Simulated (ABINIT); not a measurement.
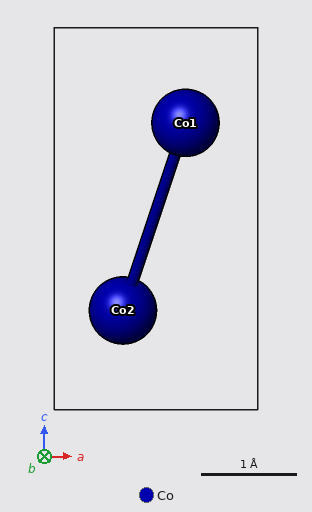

Crystalline Co (set up in P-1), before the relaxation. A ball-and-stick model of the cell of the calculation, seen along the b axis.

The run lets the atoms move in a fixed cell, from this start: atoms moved at random by about 0.05 A.

All numbers below come from ABINIT 10.8.3, Kohn-Sham DFT of a periodic cell, LDA, DFT+U, JTH PAW LDA v2.0.

Input file:
```
pp_dirpath "./"
pseudos "Co.LDA_PW-JTH.xml"

structure "poscar:POSCAR"
natom 2
chkprim 0
chksymtnons 0
tolsym 1.0e-6

ecut 22.5
pawecutdg 44.5

kptopt 2
ngkpt 7 7 4
nshiftk 1
shiftk 0.0 0.0 0.0

ixc 7

nband 21
occopt 7
tsmear 0.1 eV

usepawu 1
lpawu 2
upawu 6.2 eV
jpawu 0.0 eV
usedmatpu 10
dmatpawu
    0.41536   0.19909  -0.07803   0.40794  -0.17520
    0.19909   0.23825  -0.19422   0.22937   0.22697
   -0.07803  -0.19422   0.91933   0.17163   0.02985
    0.40794   0.22937   0.17163   0.51990   0.03345
   -0.17520   0.22697   0.02985   0.03345   0.90716

    0.22265  -0.23969   0.20865   0.22181  -0.00119
   -0.23969   0.58339  -0.38280   0.01651   0.01296
    0.20865  -0.38280   0.27396   0.08214   0.03225
    0.22181   0.01651   0.08214   0.42296  -0.03278
   -0.00119   0.01296   0.03225  -0.03278   0.99704

nsym 1

nstep 80
tolvrs 1.0e-7
diemac 5.0
nnsclo 2

iomode 3
prtwf 0
prtden 0
prteig 0
prtebands 0
enunit 2
prtvol 2

ionmov 22
ntime 60
tolmxf 0.0002
```

Command:
```bash
abinit run.abi > log 2>&1
```

The structure:
```
CELL_PARAMETERS angstrom
2.47200 0.00000 0.00000
-1.23600 2.14081 0.00000
0.00000 0.00000 4.02114
ATOMIC_POSITIONS crystal
Co 0.64503 0.33127 0.75056
Co 0.33747 0.68860 0.25951
```

Question: Predict the outcome.

Answer: Over 5 geometry steps the energy falls by 7.7 meV per atom. Largest force component: 0.39 eV/Å at the start, 0.0037 eV/Å at the end. The largest moves, 0.042 Å, are those of Co1 and Co2. Co1 goes along [2 2 −1]. The cell doesn't change. Among the contacts that change: Co1–Co2 2.469 → 2.390 Å, Co1–Co2 (another image) 2.466 → 2.542 Å, Co1–Co2 (another image) 2.494 → 2.543 Å, Co1–Co2 (another image) 2.435 → 2.391 Å. The space group (tolerance 0.01 Å) goes from P-1 (No. 2) to P-3m1 (No. 164).

Limits of the set-up: the k-point mesh may be coarse for a cell with partly filled bands; an element that often carries a moment was run without spin polarisation.

Run time: the LDA+U relaxation behind this (2 atoms in its input) took 15 min on one thread of AMD EPYC 7R43 (Zen 3). The host was shared with other jobs, which can slow a run.
